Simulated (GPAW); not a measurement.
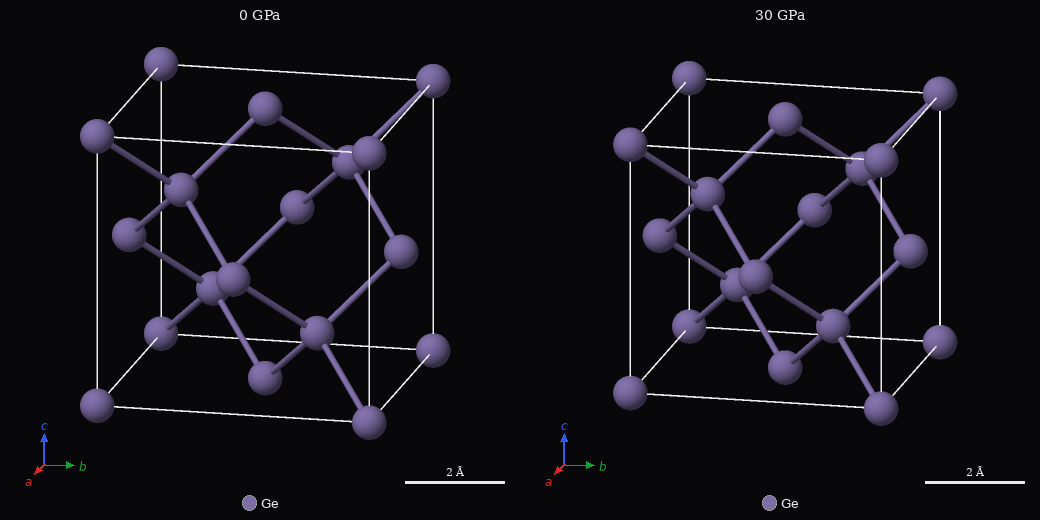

Ge, diamond, space group Fd-3m (No. 227), relaxed (cell and atoms) under a series of hydrostatic pressures; the conventional cell is drawn at the lowest and the highest, to one scale (sticks follow a distance rule). The start was a measured structure from the Crystallography Open Database.

Alike in all runs: GPAW 26.7.0; functional PBEsol; potentials PAW data sets generated in the run's folder for this functional; cutoff 600 eV; k mesh 8 × 8 × 8 on the run's cell of 2 atoms; occupations fermi-dirac, width 0.05 eV; no spin polarisation; no spin-orbit coupling.

| pressure (GPa) | volume (Å³/atom) | a (Å) | gap (eV) |
| --- | --- | --- | --- |
| 0.0 | 22.954 | 5.684 | metal |
| 2.0 | 22.308 | 5.630 | 0.18 |
| 5.0 | 21.548 | 5.565 | 0.30 |
| 9.9 | 20.540 | 5.477 | 0.34 |
| 20.0 | ? | ? | ? |
| 30.0 | 17.965 | 5.238 | 0.09 |

**Fit a third-order Birch-Murnaghan equation to the rows given and use it to fill in the volume that is left out.**

The fit gives V0 = 22.94 Å³/atom, B0 = 69 GPa and B0′ = 4.7, which puts the volume at 20.0 GPa at 19.03 Å³/atom. The run gave volume 19.041 Å³/atom; a 5.341 Å; gap 0.20 eV.

**How does the gap move over the whole range?**

A gap opens: from a metal to 0.09 eV, past a maximum of 0.34 eV.

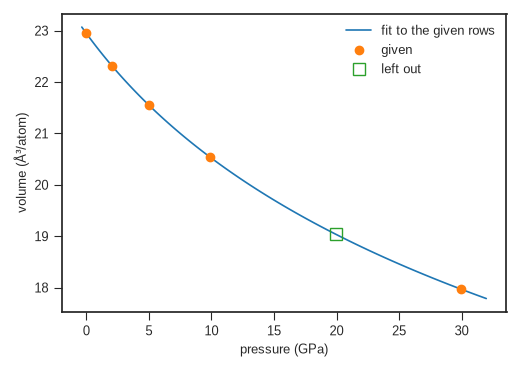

Volume against pressure, with the fit. The structure was kept in its own symmetry, so a change to another phase within this range wouldn't be seen. Gaps are the least found on the k-mesh, which can miss the band edges.

Caveat: semilocal functionals underestimate gaps, so a compound with a small gap can come out metallic; later steps reuse the first step's grids; gaps of a few tenths of an eV or less are fragile: at this level of theory the bands may already be inverted off the mesh, while measured gaps, where the compound is known, are often wider than semilocal functionals give.

Timing: 6 timed runs behind this (PBEsol cell relaxation; inputs of 2 atoms) took 24 to 38 s of wall time each (median 32 s), on one thread of Arm Neoverse V2. The hosts were shared, so the times are rough.
